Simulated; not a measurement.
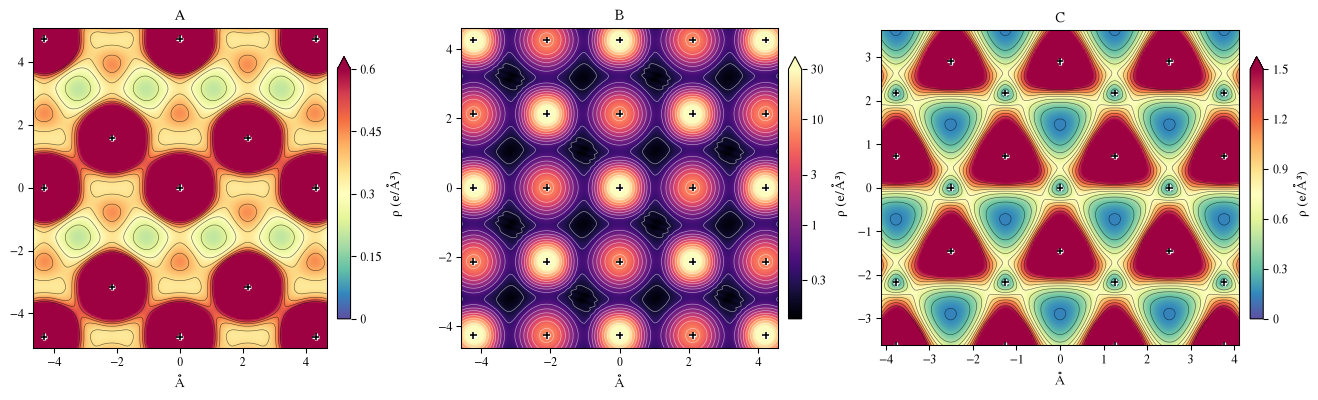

The valence electron density of 3 systems, each on a plane through atoms (crosses mark nuclei in the plane).

Method: DFT PBE, scalar-relativistic, plane waves, PAW.

System 1: CoO, the (11̄0) plane of the conventional cell. Space group I4/mmm; spin-polarised.

```cif
data_structure
_symmetry_space_group_name_H-M 'P 1'
_symmetry_Int_Tables_number 1
_cell_length_a 3.0160
_cell_length_b 3.0160
_cell_length_c 4.2145
_cell_angle_alpha 90.000
_cell_angle_beta 90.000
_cell_angle_gamma 90.000
_cell_volume 38.34
loop_
_atom_site_label
_atom_site_type_symbol
_atom_site_fract_x
_atom_site_fract_y
_atom_site_fract_z
_atom_site_occupancy
Co1 Co 0.00000 0.00000 0.00000 1
Co2 Co 0.50000 0.50000 0.50000 1
O1 O 0.00000 0.00000 0.50000 1
O2 O 0.50000 0.50000 0.00000 1
```

System 2: BN, the (001) plane of the conventional cell. Space group P6₃/mmc; a cell that goes back to a database of computed crystals (as listed there, or changed since), not necessarily the ambient phase.

```cif
data_structure
_symmetry_space_group_name_H-M 'P 1'
_symmetry_Int_Tables_number 1
_cell_length_a 2.5122
_cell_length_b 2.5122
_cell_length_c 8.3432
_cell_angle_alpha 90.000
_cell_angle_beta 90.000
_cell_angle_gamma 120.000
_cell_volume 45.60
loop_
_atom_site_label
_atom_site_type_symbol
_atom_site_fract_x
_atom_site_fract_y
_atom_site_fract_z
_atom_site_occupancy
B1 B 0.33333 0.66667 0.25000 1
B2 B 0.66667 0.33333 0.75000 1
N1 N 0.33333 0.66667 0.75000 1
N2 N 0.66667 0.33333 0.25000 1
```

System 3: Os, the (110) plane of the conventional cell. Space group P6₃/mmc; computed pressure about 9 GPa in this cell; computed without spin polarisation.

```
CELL_PARAMETERS angstrom
2.73410 0.00000 0.00000
-1.36705 2.36780 0.00000
0.00000 0.00000 4.31970
ATOMIC_POSITIONS crystal
Os 0.33333 0.66667 0.25000
Os 0.66667 0.33333 0.75000
```

Question: Match each panel to its system.

Answer: Panel A is system 3, Os: the plane holds Os. Os–Os (2.68 Å): the density is about 0.5 e/Å³ at the midpoint. Panel B is system 1, CoO: the plane holds Co and O. Co–O (2.11 Å): the density is about 0.44 e/Å³ at the midpoint. Panel C is system 2, BN: the plane holds B and N. B–N (1.45 Å): the density is about 1.8 e/Å³ at the midpoint.

Wall times: PBE single point (2 atoms), 9.3 s on one thread; PBE cell relaxation (2 runs, 2 to 4 atoms), 1.4 to 87 s each on 1 to 4 threads. They ran on Arm Neoverse V1 or Intel Xeon Platinum 8259CL (Skylake/Cascade Lake). Launch command of the longest: `dft run input.yaml --threads 1 --pin off --max-ram 2560MiB --backend cpu --events-out ev --progress --plain --runs-dir out`. This isn't a like-for-like benchmark. The hosts were shared, and the program was a development build.
